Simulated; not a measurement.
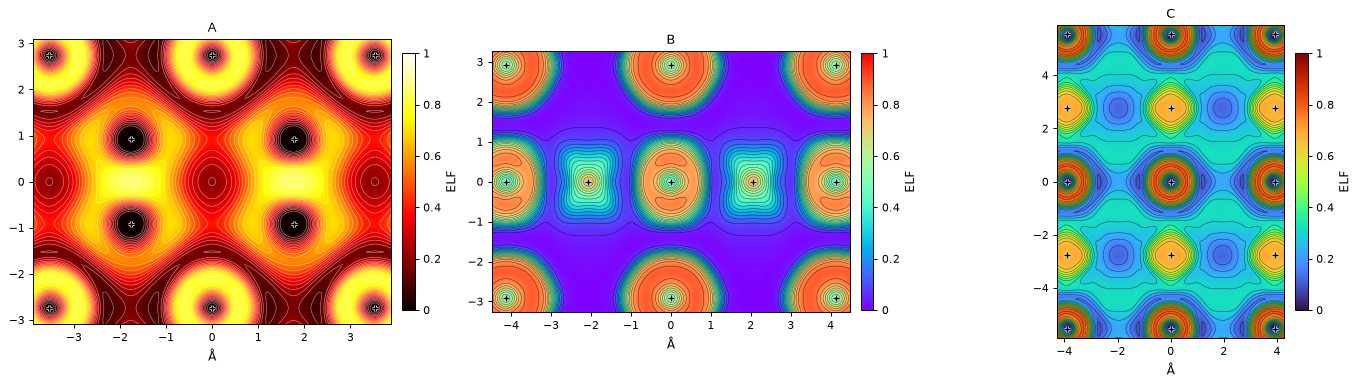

The electron localisation function of 3 systems, each on a plane through atoms (crosses mark nuclei in the plane).

Method: DFT PBEsol, scalar-relativistic, plane waves, PAW.

System 1: ZrPt3, the (110) plane of the conventional cell. Space group Pm-3m; changed on purpose from its base cell (volume × 0.94); computed pressure about 18 GPa in this cell.

```yaml
crystal:
  lattice:
    - [3.91543, 0.00000, 0.00000]
    - [0.00000, 3.91543, 0.00000]
    - [0.00000, 0.00000, 3.91543]
  atoms:
    - { symbol: Zr, position: [0.00000, 0.00000, 0.00000] }
    - { symbol: Pt, position: [0.00000, 0.50000, 0.50000] }
    - { symbol: Pt, position: [0.50000, 0.00000, 0.50000] }
    - { symbol: Pt, position: [0.50000, 0.50000, 0.00000] }
```

System 2: ZrB2, the (110) plane of the conventional cell. Space group P6/mmm; computed pressure about −4 GPa in this cell.

System 3: KNiF3, the (110) plane of the conventional cell. Space group Pm-3m; changed on purpose from its base cell (volume × 1.10); computed pressure about −6 GPa in this cell; spin-polarised.

```
CELL_PARAMETERS angstrom
4.12984 0.00000 0.00000
0.00000 4.12984 0.00000
0.00000 0.00000 4.12984
ATOMIC_POSITIONS crystal
K 0.00000 0.00000 0.00000
Ni 0.50000 0.50000 0.50000
F 0.50000 0.50000 0.00000
F 0.00000 0.50000 0.50000
F 0.50000 0.00000 0.50000
```

Question: Match each panel to its system.

Answer: Panel A is system 2, ZrB2: the plane holds Zr and B. B–B (1.83 Å): the ELF peaks at about 0.85 between the atoms. Panel B is system 3, KNiF3: the plane holds K, Ni and F. Ni–F (2.06 Å): the ELF peaks at about 0.80 in the valence shell of F, 0.6 Å from its nucleus, and is about 0.10 at the midpoint (no localised pair shows between them). Panel C is system 1, ZrPt3: the plane holds Zr and Pt. Zr–Pt (2.77 Å): the ELF is about 0.25 at the midpoint (no localised pair shows between them).

Time and hardware: 3 timed runs behind this (PBEsol single point; inputs of 3 to 5 atoms) took 7.2 to 29 s of wall time each, on one thread of Arm Neoverse V1 or Arm Neoverse V2. Launch command: `dft run input.yaml --threads 1 --pin off --max-ram 2560MiB --backend cpu --events-out ev --progress --plain --runs-dir out`. The hosts were shared with other jobs. The program was a development build.
